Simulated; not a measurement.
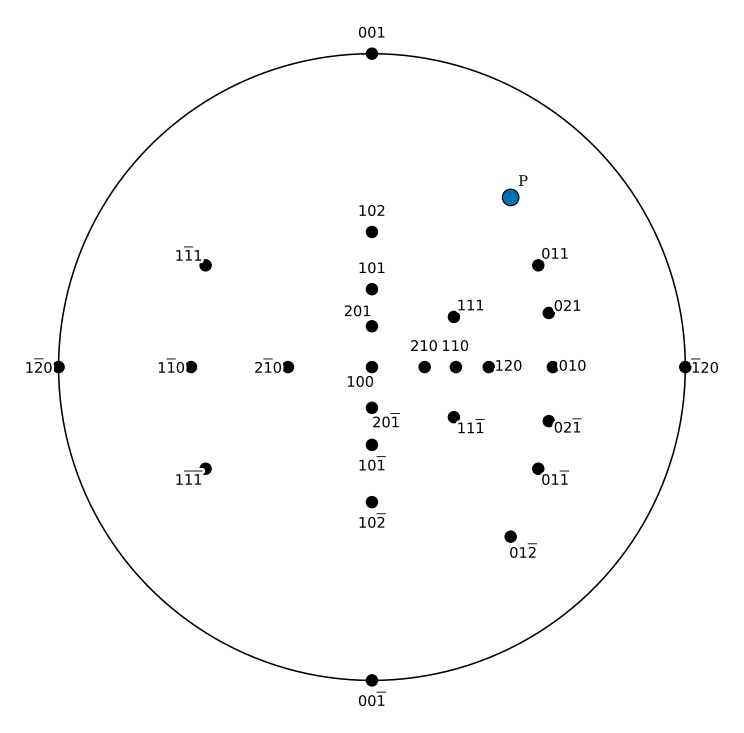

Crystal: K, the end point of a relaxation at fixed volume with DFT PBE+D3(BJ), scalar-relativistic, plane waves, PAW. Stereographic projection of plane normals (upper hemisphere) centred on (1 0 0). The drawing is computed from the coordinates (standard cell, symmetry found to 0.002 Å).

a = 4.755 Å, b = 4.755 Å, c = 7.777 Å, α = 90.00°, β = 90.00°, γ = 120.00°.

> Index the pole marked P.

P is (0 1 2), in four indices (0 1 −1 2), 69.9° from the centre.

> What is the angle between the normals of (1 −1 1) and (2 −1 0), and what are their d_hkl = 1/|g|?

40.1°; d = 3.640 Å and 2.378 Å.

Timing: the PBE+D3(BJ) fixed-volume relaxation behind this (2 atoms in its input) took 14 s (wall time) on one thread of Intel Xeon Platinum 8375C (Ice Lake). The host was shared, so the time is rough. The program was a development build.
